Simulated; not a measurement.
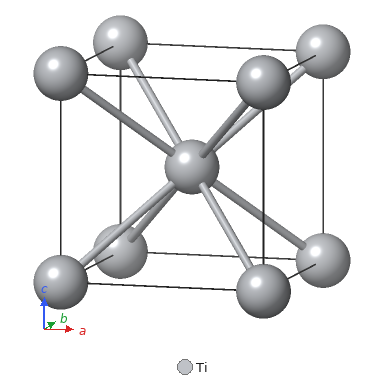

System: Ti, space group Im-3m (No. 229). The picture shows the conventional cell.

Starting cell:
```yaml
crystal:
  lattice:
    - [-1.60510, 1.60510, 1.60510]
    - [1.60510, -1.60510, 1.60510]
    - [1.60510, 1.60510, -1.60510]
  atoms:
    - { symbol: Ti, position: [0.00000, 0.00000, 0.00000] }
```

Method: elements put in turn on all sites of one element of the given relaxed cell, each crystal relaxed again keeping its symmetry; energy over elements is per atom, over the elements' standard states; plane waves with PAW datasets, Γ-centred k mesh; energies extrapolated to zero smearing. Level: PBEsol, no spin-orbit coupling.

| setting | value |
| --- | --- |
| wave cutoff | 420 eV |

Crystals with magnetic elements were run with spin.

Describe the result: the formation energies of the crystals made by putting other elements on the sites of Ti. The cases: V; Pb; Mn; Ru; Si.

The lowest is V, at 0.0004 eV/atom; the next, Pb, is 0.0364 eV/atom higher. In rising order: V (0.0004), Pb (0.0368), Mn (0.1708), Si (0.3906), Ru (0.6692), in eV/atom. The volume per atom, in Å³, is 13.0 for V, 29.9 for Pb, 10.5 for Mn, 13.8 for Ru and 14.2 for Si.

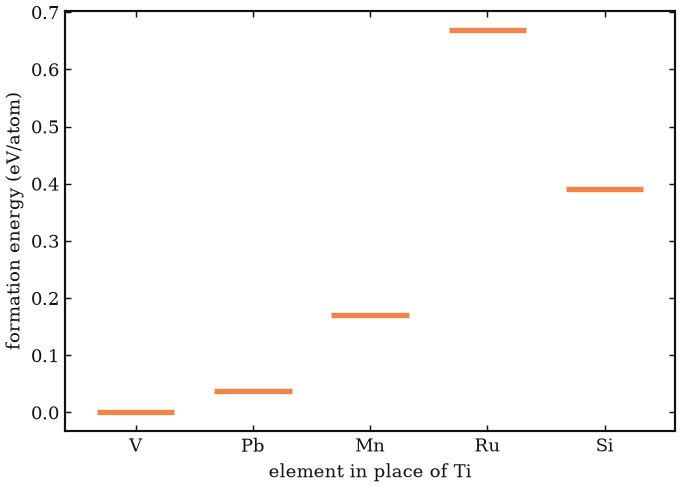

Timing: 6 timed runs behind this (PBEsol cell relaxation) took 5.9 to 25 s of wall time each (median 8.5 s), on one thread of various Arm Neoverse processors. Launch command of the longest: `dft run input.yaml --threads 1 --pin off --max-ram 2560MiB --backend cpu --events-out ev --progress --plain --runs-dir out`. The hosts were shared with other jobs. The program was a development build.
